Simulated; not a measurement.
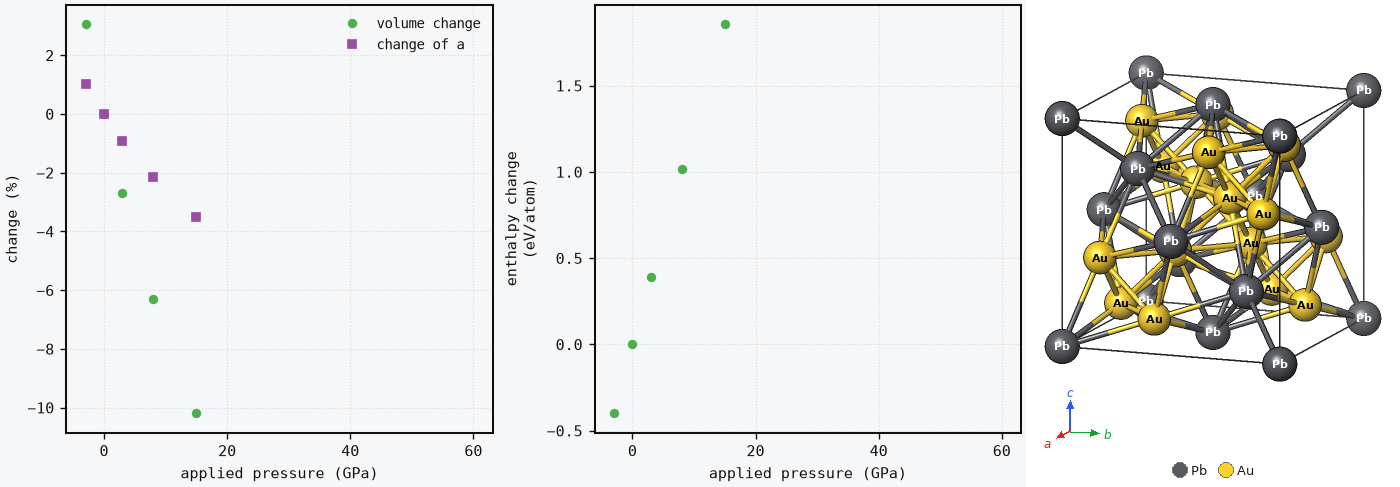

The picture above shows the volume change, change of a and enthalpy change against applied pressure for PbAu₂, space group Fd-3m (No. 227). The conventional cell is drawn beside the plot.

Starting cell:
```cif
data_structure
_symmetry_space_group_name_H-M 'P 1'
_symmetry_Int_Tables_number 1
_cell_length_a 5.6281
_cell_length_b 5.6281
_cell_length_c 5.6281
_cell_angle_alpha 60.000
_cell_angle_beta 60.000
_cell_angle_gamma 60.000
_cell_volume 126.06
loop_
_atom_site_label
_atom_site_type_symbol
_atom_site_fract_x
_atom_site_fract_y
_atom_site_fract_z
_atom_site_occupancy
Pb1 Pb 0.50000 0.50000 0.50000 1
Pb2 Pb 0.75000 0.75000 0.75000 1
Au1 Au 0.12500 0.12500 0.12500 1
Au2 Au 0.62500 0.12500 0.12500 1
Au3 Au 0.12500 0.12500 0.62500 1
Au4 Au 0.12500 0.62500 0.12500 1
```

Method: volume, enthalpy and cell of a crystal along a series of hydrostatic pressures at zero temperature, keeping its symmetry; changes are against the given cell; the k mesh follows the cell and the gap; plane waves with PAW datasets, Γ-centred k mesh; energies extrapolated to zero smearing. Level: PBEsol, no spin polarisation.

| setting | value |
| --- | --- |
| wave cutoff | 420 eV |
| occupations | Gaussian |
| k mesh at zero pressure | 8×8×8 |
| smearing width at zero pressure | 0.01 eV |

The change of b equals the change of a; the change of c equals the change of a.

The points at applied pressure 30 GPa and 60 GPa are left out of the plot. What values does the calculation give there?

```
applied pressure (GPa)  volume change (%)  change of a (%)  enthalpy change (eV/atom)
                    30             -16.20            -5.72                       3.56
                    60             -23.85            -8.68                       6.69
```

Caveats: a crossing between the sampled k points may be missed; the gap is small or closes, and spin-orbit coupling could change it; far from the equilibrium volume; narrow smearing for a metal.

Timing: 7 timed runs behind this (inputs of 6 atoms) took 48 to 62 s of wall time each (median 51 s), on one thread of Arm Neoverse V1. For example: PBEsol cell relaxation, 62 s. Launch command: `dft run input.yaml --threads 1 --pin off --max-ram 2560MiB --backend cpu --events-out ev --progress --plain --runs-dir out`. The hosts were shared, and the program was a development build.
